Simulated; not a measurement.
```cif
data_structure
_symmetry_space_group_name_H-M 'P 1'
_symmetry_Int_Tables_number 1
_cell_length_a 3.0804
_cell_length_b 4.3563
_cell_length_c 25.7813
_cell_angle_alpha 90.000
_cell_angle_beta 90.000
_cell_angle_gamma 90.000
_cell_volume 345.96
loop_
_atom_site_label
_atom_site_type_symbol
_atom_site_fract_x
_atom_site_fract_y
_atom_site_fract_z
_atom_site_occupancy
Si1 Si 0.50000 0.45671 0.30031 1
C1 C 0.00000 0.26266 0.29140 1
Si2 Si 0.00000 0.00524 0.34844 1
C2 C 0.50000 0.76092 0.35001 1
Si3 Si 0.50000 0.50269 0.41085 1
C3 C 0.00000 0.25238 0.41027 1
Si4 Si 0.00000 0.00466 0.46994 1
C4 C 0.50000 0.75471 0.47011 1
Si5 Si 0.50000 0.50466 0.53006 1
C5 C 0.00000 0.25471 0.52989 1
Si6 Si 0.00000 0.00270 0.58915 1
C6 C 0.50000 0.75239 0.58973 1
Si7 Si 0.50000 0.50525 0.65156 1
C7 C 0.00000 0.26093 0.64999 1
Si8 Si 0.00000 0.95672 0.69969 1
C8 C 0.50000 0.76267 0.70860 1
```

The calculation used DFT r2SCAN, scalar-relativistic, plane waves, PAW.

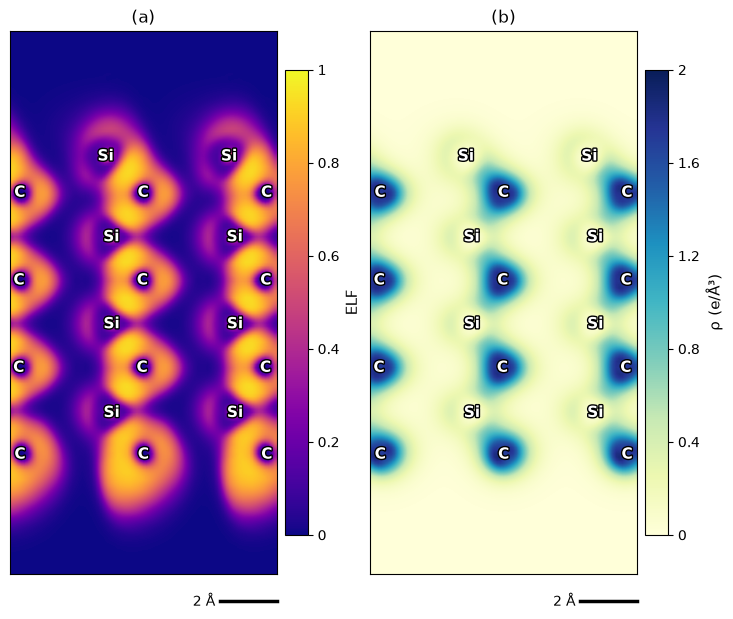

SiC (slab). (a) electron localisation function; (b) valence electron density on the (100) plane of the calculation cell, a cut from vacuum to vacuum.

Core electrons are frozen (PAW), and the valence fields are smoothed inside the atomic spheres.

What does the map show?

Atoms in the plane: C and Si.
Si–C (1.84 Å): the density is about 0.95 e/Å³ at the midpoint; the ELF peaks at about 0.90 between the atoms: a shared electron pair.
Si–C (1.88 Å): ρ is about 0.91 e/Å³ halfway; the ELF peaks at about 0.95 between the atoms, as expected for a shared electron pair.
Si–C (1.92 Å): ρ at the midpoint is about 0.85 e/Å³; the ELF peaks at about 0.95 between the atoms: a shared electron pair.
The density dies away to nearly zero in the vacuum.

The r2SCAN relaxation behind this (16 atoms in its input) took 5.5 min of wall time on 2 threads of Arm Neoverse V2, with a peak memory of 1.3 GiB. The command was `dft run input.yaml --threads 2 --pin off --max-ram 5120MiB --backend cpu --events-out ev --progress --plain --runs-dir out`. The host was shared with other jobs. The program was a development build.
